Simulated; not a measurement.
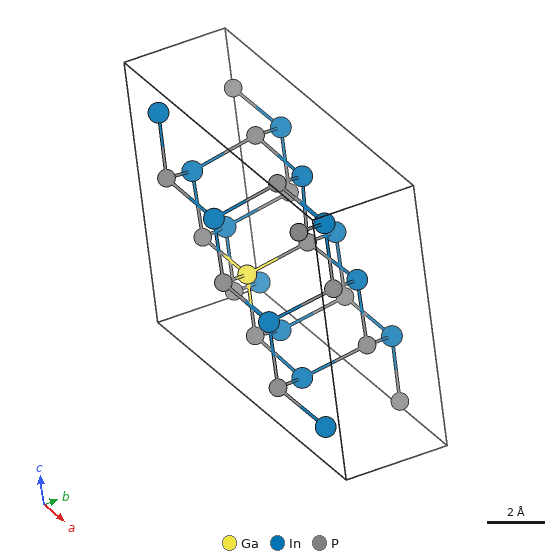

Ball-and-stick drawing of the structure, looking slightly off an axis. The edges of the supercell are marked. The host is InP, in a cell of 32 sites, and the cell carries a charge of +1.

Q: What defect is present?

A: Gallium on an indium site (a substitutional impurity). It is bonded to four P in a tetrahedral arrangement at about 2.4 Å.

The calculation used DFT PBE, scalar-relativistic, plane waves, PAW, with plane waves to 420 eV, the zone sampled with 2×2×2 points, Gaussian smearing of 0.02 eV, collinear spins.

Q: Is the defect magnetic?

A: No net moment in this solution; with an odd number of electrons that comes from partly filled bands.

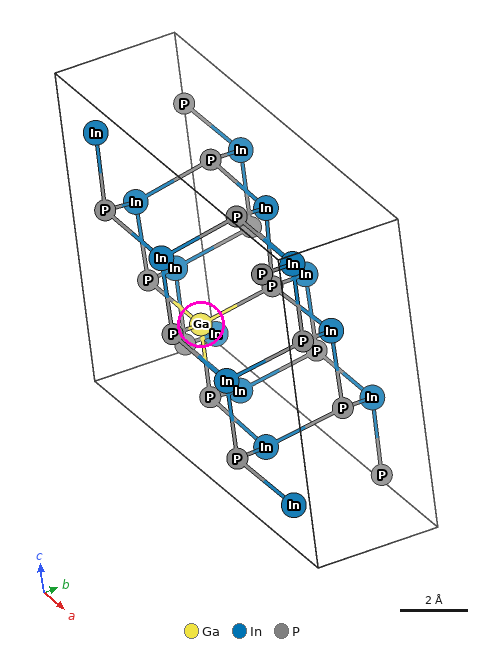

The same cell with a ring at the defect's site.

The atoms were relaxed in the host's cell with the program, DFT PBE, scalar-relativistic, plane waves, PAW.

Cost: the PBE relaxation behind this (32 atoms in its input) needed 79 s of wall time on 4 threads of Arm Neoverse V1, with a peak memory of 3.1 GiB. The machine was shared, so the time is rough. The program was a development build.
